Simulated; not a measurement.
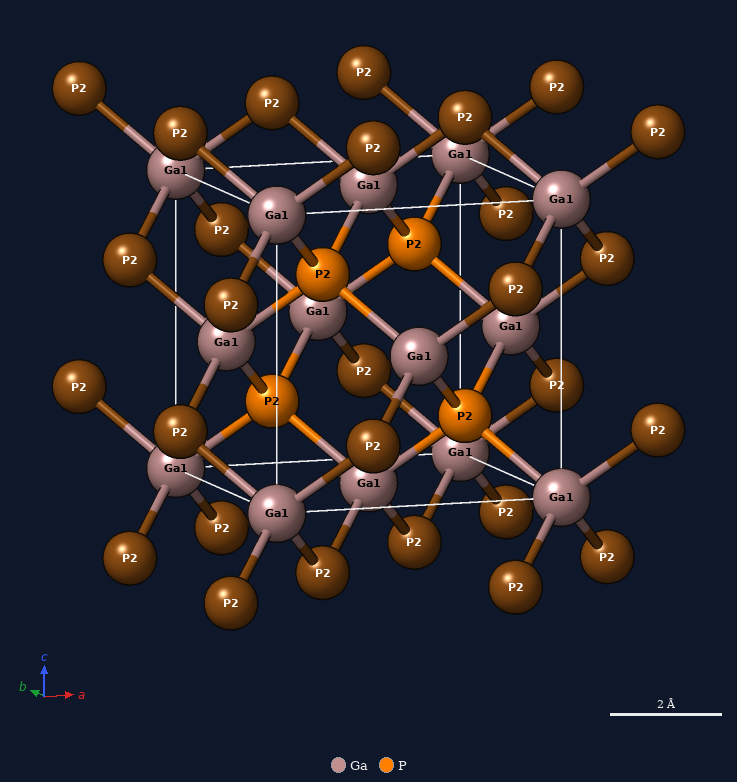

Fig. 1: The structure (ball-and-stick view of the cell 4 times as large as that of the calculation, set on its symmetry axes, seen slightly off an axis; neighbours outside the cell are drawn fainter; atoms are numbered from 1 in the order of the input). Near neighbours in the crystal (not all of them lie inside the picture): Ga has 4 P at 2.36 Å; P has 4 Ga at 2.36 Å.

**Single-point calculation, with input and output: GaP (part 1 of 2)**

System: GaP (F-43m, 2 atoms in the cell).
Method: DFT, r2SCANh, plane waves, PAW, no spin polarisation.

The structure derives from an entry of the Crystallography Open Database. The geometry comes from this level: r2SCAN. Figures and captions count atoms from 1; the log counts them from 0 in places.

## Input
```yaml
crystal:
  lattice:
    - [0.0, 2.7254101929, 2.7254101929]
    - [2.7254101929, 0.0, 2.7254101929]
    - [2.7254101929, 2.7254101929, 0.0]
  atoms:
    - { symbol: Ga, position: [0.0, 0.0, 0.0] }
    - { symbol: P, position: [0.25, 0.25, 0.25] }
kpoints:
  mp_grid: { grid: [6, 6, 6] }
  band_path:
    path:
      - [0.0, 0.0, 0.0]
      - [-0.5, -0.5, 0.0]
      - [-0.375, -0.375, 0.25]
      - [-0.375, 0.0, 0.375]
      - [0.0, 0.0, 0.5]
      - [-0.5, -0.25, 0.25]
      - [-0.45, -0.45, 0.0]
    npoints: 1
hamiltonian:
  xc: r2scanh
scf:
  occupations: { method: fixed }
  n_extra_bands: 4
output:
  forces: true
  stress: true
  eigenvalues: true
  write_density: true
  write_potential: true
  elf: true
  volumetric_format: npy
```

Hardware: 2 threads of Arm Neoverse V2, 24 GiB of memory available, shared host.

Command:
```bash
dft run input.yaml --threads 2 --pin off --max-ram 4608MiB --backend cpu --events-out ev --progress --plain --runs-dir out
```

## The program's output
```
Warning: output.stress: scf.convergence.dr2_threshold = 1e-7 eV (the SCF's general default) is looser than the 2e-10 eV advised for a printed stress (1e-10 eV for each atom of the cell: 2). What an SCF threshold leaves in a stress goes as its square root, and in the free energy as the threshold itself, and one threshold admits the most on a small cell: of the crystals measured, under no hybrid functional and no lock of the moments, on runs that ended without the residual-converged pass, on stresses that held no estimate of that error, the worst erred by over 100 MPa in a component at 1e-7 eV an atom and by under 5 at 1e-10. Set scf.convergence.dr2_threshold to 2e-10 eV or tighter. The threshold is an SCF's pass mark: one that does not reach it within its budget of iterations ends unconverged, or closes short of it on a stop that the run arms, and scf.convergence.dr2_threshold's page says what that costs each kind of run
Warning: output.stress: scf.exx.energy_threshold = 1e-6 eV is looser than the 2e-8 eV advised for a stress under a hybrid functional (1e-8 eV for each atom of the cell: 2). Every SCF of the exchange loop can meet its threshold on dr2 while the loop round them stops early: no threshold on dr2 bounds what that leaves in the stress. Set scf.exx.energy_threshold to 2e-8 eV or tighter. The threshold is the loop's pass mark: a loop that does not reach it within its budget of cycles ends unconverged, and scf.exx.energy_threshold's page has the law
scf.n_extra_bands = 4 over 9 filled bands (N_el = 18.0): the run solves 13 bands
Engine: dft, aarch64-unknown-linux-gnu
Pseudopotentials: kind: paw
Pseudopotential: Ga, paw, valence charge 13, recommended cutoff 500 eV (meta_gga), Ga.paw
Pseudopotential: P, paw, valence charge 5, recommended cutoff 500 eV (meta_gga), P.paw
Functional definition: r2SCANh
  parameter a = 0.1
  parameter k0 = 0.174
  parameter k1 = 0.065
  parameter a1 = 4.9479
  exchange = (1 - a)*r2scan_x(k0 = k0, k1 = k1, a1 = a1) + a*exact_x
  correlation = r2scan_c
davidson cushion auto → on  (no smearing: the cushion is to keep the highest requested band from converging to the state above it; pin scf.eigensolver.cushion to override)
Crystal: 2 atoms, lattice volume = 40.488 Å³
Basis set: ecut = 500 eV, 965 PW (Γ), exchange–correlation on 120×120×120 points (64 copies of the dense FFT grid, shifted against one another)
Bands: 13, of which v1, the nominal top of the filled ones, is band 9 counted from 1 (8 counted from 0)
Symmetry: 24 space group operations
Space group: F-43m (ITA 216), of the structure as read, at distance tolerance 3.4e-5 Å
k-points: 16 of 216 (time reversal used)
Non-local potential: Ga, projectors of the file, l = 0: 2, l = 1: 2, l = 2: 3, l = 3: 1
Non-local potential: P, projectors of the file, l = 0: 2, l = 1: 2, l = 2: 2
PAW form: soft (Blöchl's): semilocal exchange-correlation on the pseudo side does not see the compensation charge
PAW frozen core: Ga, regenerated for the run's functional, and the local potential with it (the file was generated under x = pbe(κ = 0.804, μ = 0.2195149727645171), c = pbe(β = 0.06672455060314922))
PAW frozen core: P, regenerated for the run's functional, and the local potential with it (the file was generated under x = pbe(κ = 0.804, μ = 0.2195149727645171), c = pbe(β = 0.06672455060314922))
PAW one-centre angular grid: Ga, 590 points (default); XC on 160 Gauss nodes
PAW one-centre angular grid: P, 302 points (default); XC on 160 Gauss nodes
Initial density: superposition of atomic densities (neutral atoms: chi_scale 0, normalization atom), corrected by the library's trained network
Initial wavefunctions: pseudopotential atomic-orbital guess
Functional: x = r2scan, c = r2scan; τ floored in thin density (d = 2e-4 eV/Å³), warm-up for x = 0.9 r2scan + 0.1 exact, c = r2scan; τ floored in thin density (d = 2e-4 eV/Å³)
SCF iter   1: F=—  HF=-4550.460465 eV  |F-HF|=—  |Δ(HF+E_count)|=         —  Δρ=8.15e-3  dr2=1.59e-2  dr2_τ=7.48e-3  ethr=1.77e-3  ⟨swp⟩=7.4  Hψ=1013  notcnv=0
preconditioner: auto → none  [insulator: Δε(μ)=1.844 eV  Ē_g=16.406 eV  n_scr=14 (ndim 8)  ℏωp=24.8 eV  f_vac=0.013]
SCF iter   2: F=—  HF=-4550.471533 eV  |F-HF|=—  |Δ(HF+E_count)|=   1.11e-2  Δρ=2.27e-3  dr2=2.39e-3  dr2_τ=7.58e-5  ethr=8.84e-5  ⟨swp⟩=4.1  Hψ=781  notcnv=0
SCF iter   3: F=—  HF=-4550.470881 eV  |F-HF|=—  |Δ(HF+E_count)|=   6.53e-4  Δρ=1.89e-3  dr2=5.72e-4  dr2_τ=6.74e-6  ethr=1.33e-5  ⟨swp⟩=3.2  Hψ=609  notcnv=0
SCF iter   4: F=-4550.471095 eV  HF=-4550.471140 eV  |F-HF|=4.51e-5  |Δ(HF+E_count)|=   2.59e-4  Δρ=4.76e-4  dr2=7.78e-5  dr2_τ=1.47e-6  ethr=3.18e-6  ⟨swp⟩=3.0  Hψ=579  notcnv=0
SCF 1 stopped early in 4 iterations: F = -4550.471095 eV  dr2 = 7.78e-5
  greatest PAW one-centre occupation: 0.993 electrons in one spin orbital (limit 2), on the Ga atom at site 0 (counted from 0), in its partial waves of l = 2
Initial density: handed on by an earlier stage of this run
Initial wavefunctions: those handed on with the density
Functional: x = 0.9 r2scan + 0.1 exact, c = r2scan; τ floored in thin density (d = 2e-4 eV/Å³)
Frozen-core exchange: fock
SCF iter   1: F=—  HF=-4549.937801 eV  |F-HF|=—  |Δ(HF+E_count)|=         —  Δρ=3.64e-3  dr2=2.39e-3  dr2_τ=1.38e-5  ethr=4.32e-6  ⟨swp⟩=5.2  Hψ=948  notcnv=0
preconditioner: auto → none  [insulator: Δε(μ)=2.368 eV  Ē_g=17.555 eV  n_scr=14 (ndim 8)  ℏωp=24.8 eV  f_vac=0.008]
SCF iter   2: F=—  HF=-4549.936961 eV  |F-HF|=—  |Δ(HF+E_count)|=   8.40e-4  Δρ=6.45e-4  dr2=1.60e-4  dr2_τ=5.03e-6  ethr=4.32e-6  ⟨swp⟩=4.0  Hψ=765  notcnv=0
SCF iter   3: F=—  HF=-4549.937386 eV  |F-HF|=—  |Δ(HF+E_count)|=   4.25e-4  Δρ=3.93e-4  dr2=2.59e-5  dr2_τ=6.87e-7  ethr=7.56e-7  ⟨swp⟩=3.0  Hψ=591  notcnv=0
iter 4 solved again at ethr=1.30e-8 eV; its pass at ethr=1.40e-7 eV (dr2=2.34e-6 eV) is discarded
SCF iter   4: F=—  HF=-4549.937390 eV  |F-HF|=—  |Δ(HF+E_count)|=   3.59e-6  Δρ=1.27e-4  dr2=3.27e-6  dr2_τ=7.65e-8  ethr=1.30e-8  ⟨swp⟩=3.1  Hψ=1056  notcnv=0
SCF iter   5: F=—  HF=-4549.937391 eV  |F-HF|=—  |Δ(HF+E_count)|=   1.24e-6  Δρ=3.46e-5  dr2=6.29e-7  dr2_τ=1.25e-9  ethr=1.30e-8  ⟨swp⟩=3.0  Hψ=608  notcnv=0
SCF iter   6: F=-4549.937395 eV  HF=-4549.937395 eV  |F-HF|=1.26e-7  |Δ(HF+E_count)|=   3.64e-6  Δρ=2.47e-5  dr2=2.30e-7  dr2_τ=3.34e-9  ethr=1.28e-9  ⟨swp⟩=3.9  Hψ=728  notcnv=0
SCF 2 stopped early in 6 iterations: F = -4549.937395 eV  dr2 = 2.30e-7
  greatest PAW one-centre occupation: 0.994 electrons in one spin orbital (limit 2), on the Ga atom at site 0 (counted from 0), in its partial waves of l = 2
hybrid outer 1: dexx = +4.339e-4 eV, tail = 9.43e-7 eV
Frozen-core exchange: fock
SCF iter   1: F=—  HF=-4549.937381 eV  |F-HF|=—  |Δ(HF+E_count)|=         —  Δρ=5.03e-6  dr2=8.19e-9  dr2_τ=3.19e-10  ethr=2.62e-8  ⟨swp⟩=2.8  Hψ=503  notcnv=0
preconditioner: auto → none  [insulator: Δε(μ)=2.374 eV  Ē_g=17.500 eV  n_scr=14 (ndim 8)  ℏωp=24.8 eV  f_vac=0.009]
SCF iter   2: F=-4549.937381 eV  HF=-4549.937381 eV  |F-HF|=5.75e-10  |Δ(HF+E_count)|=   1.66e-8  Δρ=4.96e-6  dr2=7.26e-9  dr2_τ=8.43e-11  ethr=3.57e-11  ⟨swp⟩=4.1  Hψ=873  notcnv=0
SCF 3 converged in 2 iterations: F = -4549.937381 eV  dr2 = 7.26e-9
  Residual-converged pass: ⟨swp⟩=2.1  Hψ=417  notcnv=0  max |occ|·‖R‖ = 2.0e-6 eV (tolerance 2.4e-6 eV)  dr2=7.26e-9  dr2_τ=8.47e-11  dr2_onsite=3.75e-9  max |Δocc| = 0.0e0
```

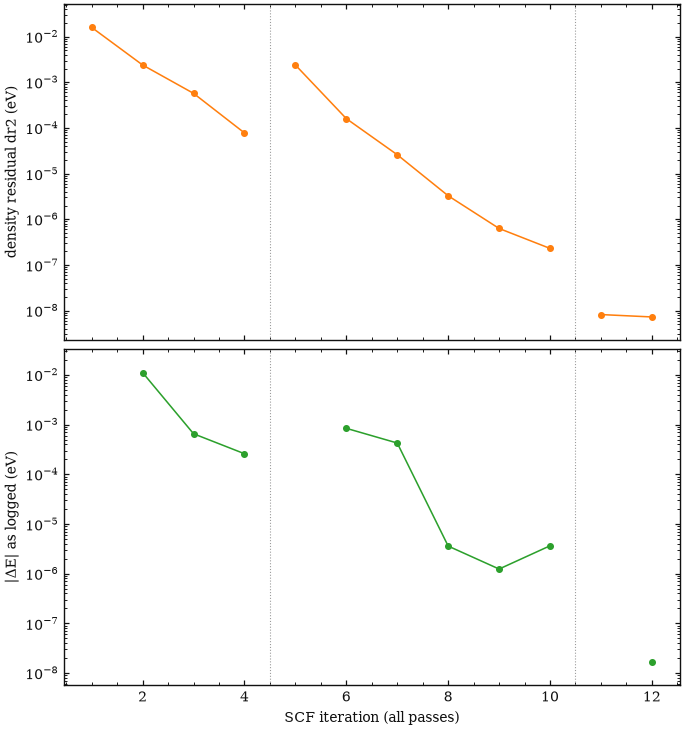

Fig. 2: Convergence of the self-consistent field: density residual dr2 and size of the energy change against the SCF iteration. The run starts with a semilocal functional; after that each stretch between dotted lines is one SCF of the hybrid functional between two exact rebuilds of the exchange operator by the outer loop. Early passes are stopped at a loose threshold. The passes take 4, 6 and 2 iterations.

```
hybrid outer 2: dexx = +1.305e-8 eV, tail = 2.22e-8 eV, Δε = 4.82e-4 eV (about 1.02e-4 eV left of the loop's levels)
NSCF: frozen V_eff on 7 k-points
hybrid SCF converged: 2 outer / 8 inner (+4 warm-up), last move |dexx| = 1.30e-8 eV, tail = 2.22e-8 eV
Stability not checked: this state was not tested for a lower state beside it, because the functional holds exact exchange (a hybrid, or Hartree-Fock), whose exchange loop this test does not read (fock_operator; see scf.lower_state_search)
Free energy (F): -4549.937381 eV
Frozen-core exchange: fock
Harris-Foulkes:  -4549.937381 eV  (|F-HF|=5.75e-10)
Internal energy: -4549.937381 eV  (E = F + TS)
E sigma→0 (E₀):  -4549.937381 eV
Fermi energy:    6.633981 eV
--- Per-component energies (eV) ---
  E_band       = -84.313809
  E_kinetic    = 185.251135
  E_local      = -2204.144531  (includes V_loc(G=0)·N_el)
  E_nonlocal   = 460.971970
  E_hartree    = 1022.232602
  E_xc         = -110.151659
  E_vxc        = -112.925082  (∫ρ·V_xc dr)
  E_exx        = -25.468689  (= α·E_x^exact, valence–valence)
  E_paw        = -2565.412907  (= ΣΔE_a)
  E_vpaw       = -412.089907  (= ΣTr[D̂ρ^β])
  E_aug_tail   = -0.000042  (compensation charges beyond the density's cutoff)
  E_vtau       = 5.092993  (kinetic-family band-sum trace: ∫τ·v_τ [+ j·A + Jᵃ·Aᵃ] dr)
  E_ewald      = -1312.567790
  E_core_change = -0.647470  (= ΣΔE_core)
  E_smearing   = -0.000000  (= −TS)
  E_closure    = -0.000000  (closes the sum)
  Σ components = -4549.937381   (vs F -4549.937381, Δ=-9.09e-13)
--- Forces (eV/Å), atoms counted from 1 ---
  atom   1  Ga     0.00000000    -0.00000000     0.00000000
  atom   2  P     -0.00000000     0.00000000     0.00000000
  max |Σ_I F_I| component: 1.11e-16 eV/Å
--- Stress (GPa, compression-positive) ---
       -0.311150      -0.000000      -0.000000
        0.000000      -0.311150       0.000000
       -0.000000       0.000000      -0.311150
  P = ⅓ Tr σ = -0.3111 GPa (-3.111 kbar)
```

Timing: the r2SCANh single point behind this (2 atoms in its input) took 55 s on 2 threads of Arm Neoverse V2. The machine was shared, so the time is rough. The program was a development build.
